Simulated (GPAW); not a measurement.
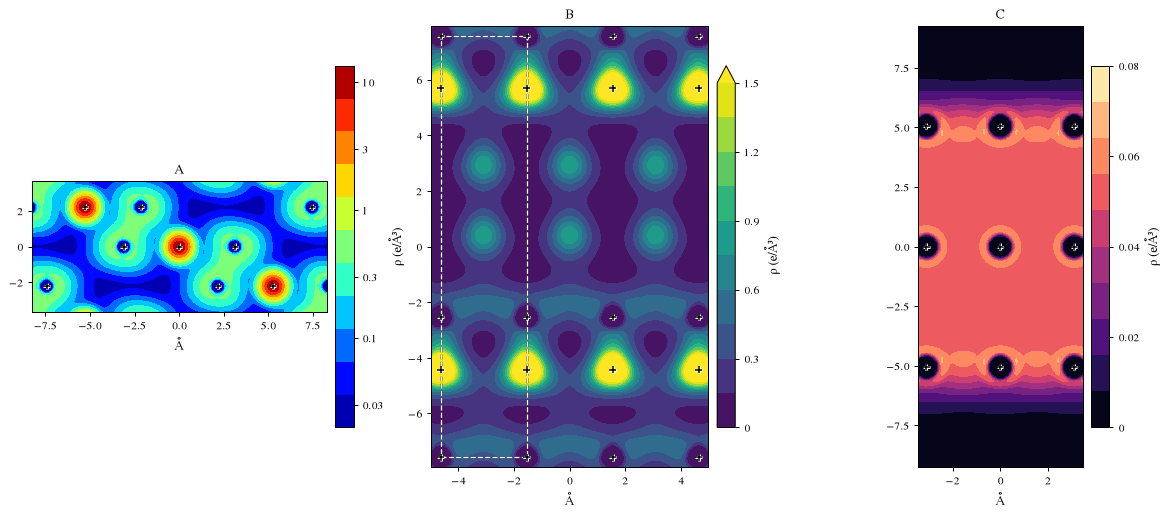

The valence pseudo-density of 3 systems, each on a plane through atoms (crosses mark nuclei in the plane).

All numbers below come from GPAW 26.7.0, Kohn-Sham DFT of a periodic cell, PBE, GPAW PAW data sets (gpaw-data 1.2.1).

System 1: Li (slab), the (11̄0) plane of the calculation cell, a cut from vacuum to vacuum. 

System 2: SiC, the (100) plane of the conventional cell. Space group P6₃mc.

```yaml
crystal:
  lattice:
    - [3.09500, 0.00000, 0.00000]
    - [-1.54750, 2.68035, 0.00000]
    - [0.00000, 0.00000, 15.17000]
  atoms:
    - { symbol: Si, position: [0.66667, 0.33333, 0.45830] }
    - { symbol: Si, position: [0.33333, 0.66667, 0.95830] }
    - { symbol: Si, position: [0.66667, 0.33333, 0.79170] }
    - { symbol: Si, position: [0.33333, 0.66667, 0.29170] }
    - { symbol: Si, position: [0.00000, 0.00000, 0.62500] }
    - { symbol: Si, position: [0.00000, 0.00000, 0.12500] }
    - { symbol: C, position: [0.66667, 0.33333, 0.33330] }
    - { symbol: C, position: [0.33333, 0.66667, 0.83330] }
    - { symbol: C, position: [0.66667, 0.33333, 0.66670] }
    - { symbol: C, position: [0.33333, 0.66667, 0.16670] }
    - { symbol: C, position: [0.00000, 0.00000, 0.50000] }
    - { symbol: C, position: [0.00000, 0.00000, 0.00000] }
```

System 3: CaSi2, the (110) plane of the conventional cell. Space group R-3m; a cell that goes back to a database of computed crystals (as listed there, or changed since), not necessarily the ambient phase.

```
Ca Si
1.0
     3.83826    0.00000    0.00000
    -1.91913    3.32403    0.00000
     0.00000    0.00000   15.83554
Ca Si
3 6
Direct
  0.00000 0.00000 0.00000
  0.66667 0.33333 0.33333
  0.33333 0.66667 0.66667
  0.00000 0.00000 0.19684
  0.66667 0.33333 0.53017
  0.33333 0.66667 0.86351
  0.66667 0.33333 0.13649
  0.33333 0.66667 0.46983
  0.00000 0.00000 0.80316
```

> Match each panel to its system.

Panel A is system 3, CaSi2: the plane holds Ca and Si. Si–Si (2.41 Å): ρ at the midpoint is about 0.5 e/Å³. Panel B is system 2, SiC: the plane holds Si and C. Si–C (1.90 Å): ρ at the midpoint is about 0.88 e/Å³. Panel C is system 1, Li: the plane holds Li. Li–Li (3.10 Å): ρ is about 0.06 e/Å³ halfway.

Cost: 3 timed runs behind this (inputs of 3 to 12 atoms) took 18 s to 3.2 min of wall time each, on one thread of various Arm Neoverse and Intel Xeon processors. The hosts were shared with other jobs, which can slow a run.
